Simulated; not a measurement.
## A series of single points on BN

System: BN (4 atoms in the cell).
Method: DFT PBE, scalar-relativistic, plane waves, PAW, no spin polarisation.

The 5 runs differ only in the geometry, by a shift of atoms along one path in a fixed cell. The shift s is measured from run 3: B2 moves along the Cartesian direction (−1.00, 0.00, 0.00), and B1 with it in fixed proportion. The structure derives from a Materials Project entry.

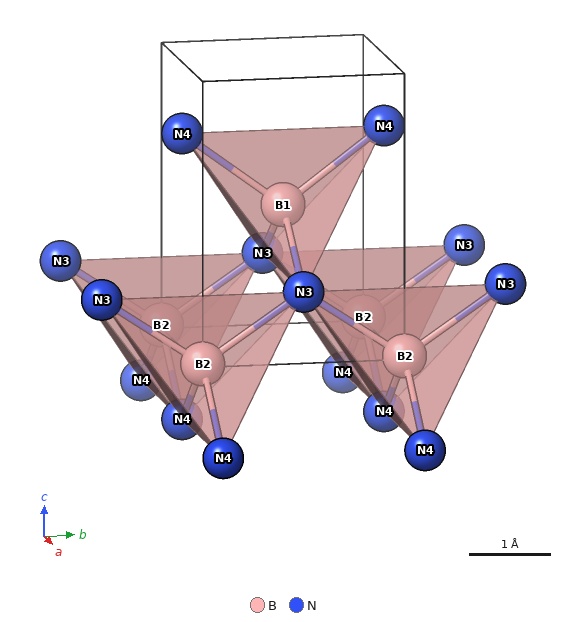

Figure 1. The structure of run 3 (polyhedral view of the cell of the calculation, seen slightly off an axis; polyhedra are completed across the faces of the cell; atoms are numbered from 1 in the order of the input). An atom can appear more than once, as a periodic image.

## Input of run 3
```yaml
crystal:
  lattice:
    - [0.0, -1.813001, -1.813001]
    - [0.0, 1.813001, -1.813001]
    - [3.626002, 0.0, 0.0]
  atoms:
    - { symbol: B, position: [0.5, 0.5, 0.4875896373] }
    - { symbol: B, position: [0.0, 0.0, 0.0124103627] }
    - { symbol: "N", position: [0.0, 0.5, 0.25] }
    - { symbol: "N", position: [0.5, 0.0, 0.75] }
basis:
  ecutwfc: 420
kpoints:
  mp_grid: { grid: [10, 10, 6] }
hamiltonian:
  xc: pbe
scf:
  occupations: { method: gaussian, width: 0.05 }
output:
  forces: true
  stress: true
  eigenvalues: true
```

Command:
```bash
dft run input.yaml --threads 2 --pin off --max-ram 5120MiB --backend cpu --events-out ev --progress --plain --runs-dir out
```

Run 2 differs from it as follows:
```diff
-    - { symbol: B, position: [0.5, 0.5, 0.4875896373] }
-    - { symbol: B, position: [0.0, 0.0, 0.0124103627] }
+    - { symbol: B, position: [0.5, 0.5, 0.4793160622] }
+    - { symbol: B, position: [0.0, 0.0, 0.0206839378] }
```

## Results, with one run withheld

| run | shift s of B2 (Å) | free energy per atom, from the lowest run given (meV) | pressure (GPa) | gap on the mesh (eV) | force along the path (eV/Å) |
| --- | --- | --- | --- | --- | --- |
| 1 | −0.0450 | 100.55 | 2.44 | 2.70 | 9.133 |
| 2 | −0.0300 | ? | ? | ? | ? |
| 3 | 0.0000 | 23.10 | 0.31 | 3.64 | 4.613 |
| 4 | 0.0150 | 8.67 | −0.08 | 3.93 | 3.081 |
| 5 | 0.0300 | 0.00 | −0.32 | 4.20 | 1.542 |

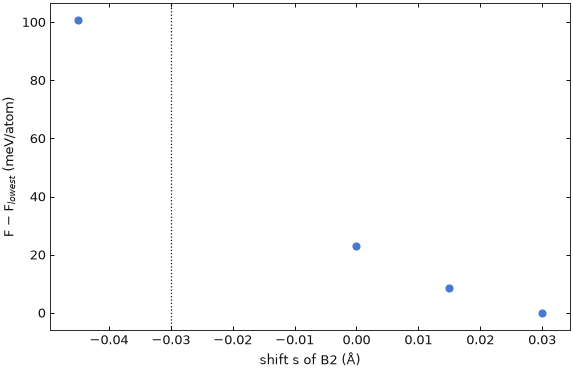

Figure 2. Free energy per atom of the runs given; the dotted line marks run 2.

Fit the runs given and predict run 2.

A quadratic polynomial in the coordinate, fitted to the 4 runs given, misses them by at most 0.02 meV per atom. With x = s − 0.0000, it reads F = 23.089 − 1150.5 x + 12687 x² (meV per atom). At run 2 it gives 69.02 meV per atom, and the run itself gives 69.09. The slope of the fit gives a force −dF/ds of 7.647 eV/Å along the path (summed over the atoms that move), and the printed forces give 7.642 eV/Å. The fit has no minimum inside this range. The gap on the mesh goes, without turning, from 2.70 eV in run 1 to 4.20 eV in run 5; run 2 has 3.02 eV. These are gaps of this functional on this mesh, which can miss the band edges; they aren't the measured gap.

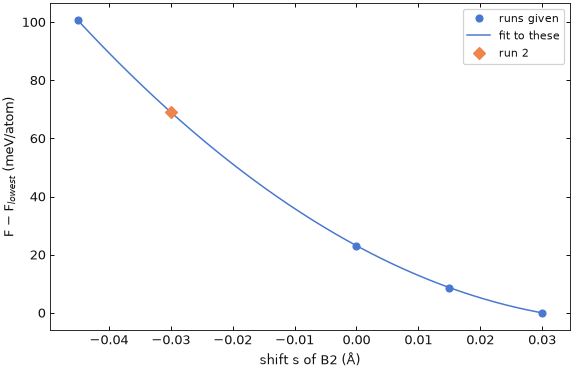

Figure 3. The fit and the withheld run.

## Output, shortened to warnings, some set-up lines, iterations and results (run 2)
```
Basis set: ecut = 420 eV, 481 PW (Γ), exchange–correlation on 36×36×50 points (8 copies of the dense FFT grid, shifted against one another)
Symmetry: 8 space group operations
k-points: 84 of 600 (time reversal used)
Initial density: superposition of atomic densities (neutral atoms: chi_scale 0, normalization atom), corrected by the library's trained network
[...]
SCF iter   1: F=—  HF=-1084.263800 eV  |F-HF|=—  |Δ(HF+E_count)|=         —  Δρ=3.04e-3  dr2=2.03e-3  ethr=1.77e-3  ⟨swp⟩=5.1  Hψ=5381  notcnv=0
SCF iter   2: F=—  HF=-1084.263765 eV  |F-HF|=—  |Δ(HF+E_count)|=   3.45e-5  Δρ=1.74e-3  dr2=4.56e-4  ethr=1.27e-5  ⟨swp⟩=2.2  Hψ=2335  notcnv=0
SCF iter   3: F=—  HF=-1084.263725 eV  |F-HF|=—  |Δ(HF+E_count)|=   4.03e-5  Δρ=7.31e-4  dr2=4.14e-5  ethr=2.85e-6  ⟨swp⟩=2.1  Hψ=1491  notcnv=0
SCF iter   4: F=—  HF=-1084.263837 eV  |F-HF|=—  |Δ(HF+E_count)|=   1.12e-4  Δρ=2.58e-4  dr2=1.33e-5  ethr=2.59e-7  ⟨swp⟩=2.0  Hψ=1620  notcnv=0
SCF iter   5: F=—  HF=-1084.263836 eV  |F-HF|=—  |Δ(HF+E_count)|=   1.64e-6  Δρ=3.61e-5  dr2=1.44e-7  ethr=8.30e-8  ⟨swp⟩=2.4  Hψ=1556  notcnv=0
SCF iter   6: F=-1084.263836 eV  HF=-1084.263836 eV  |F-HF|=8.65e-9  |Δ(HF+E_count)|=   6.29e-8  Δρ=9.21e-6  dr2=7.99e-9  ethr=6.25e-10  ⟨swp⟩=5.0  Hψ=4744  notcnv=0
SCF 1 converged in 6 iterations: F = -1084.263836 eV  dr2 = 7.99e-9
SCF converged after 6 iterations
Free energy (F): -1084.263836 eV
Harris-Foulkes:  -1084.263836 eV  (|F-HF|=8.65e-9)
Internal energy: -1084.263836 eV  (E = F + TS)
E sigma→0 (E₀):  -1084.263836 eV
Fermi energy:    12.715471 eV
--- Per-component energies (eV) ---
  E_band       = 50.974366
  E_kinetic    = 370.413434
  E_local      = -353.753986  (includes V_loc(G=0)·N_el)
  E_nonlocal   = 113.154950
  E_hartree    = 99.043927
  E_xc         = -186.631748
  E_vxc        = -232.114835  (∫ρ·V_xc dr)
  E_paw        = -412.840283  (= ΣΔE_a)
  E_vpaw       = -44.814129  (= ΣTr[D̂ρ^β])
  E_aug_tail   = 0.000204  (compensation charges beyond the density's cutoff)
  E_ewald      = -713.650334
  E_smearing   = -0.000000  (= −TS)
  E_closure    = -0.000000  (closes the sum)
  Σ components = -1084.263836   (vs F -1084.263836, Δ=0.00e0)
--- Forces (eV/Å), atoms counted from 1 ---
  atom   1  B      3.82110052     0.00000000    -0.00000000
  atom   2  B     -3.82110052     0.00000000    -0.00000000
  atom   3  N      0.00000000     0.00000000     0.00000000
  atom   4  N      0.00000000     0.00000000     0.00000000
  max |Σ_I F_I| component: 1.49e-16 eV/Å
--- Stress (GPa, compression-positive) ---
       -1.568756       0.000000       0.000000
        0.000000       3.144626       0.000000
        0.000000       0.000000       3.144626
  P = ⅓ Tr σ = 1.5735 GPa (15.735 kbar)
```

Run times: 5 timed runs behind this (PBE single point; inputs of 4 atoms) took 1 to 1.1 s of wall time each (median 1.1 s), on 2 threads of Arm Neoverse V2. The hosts were shared, so the times are rough. The program was a development build.
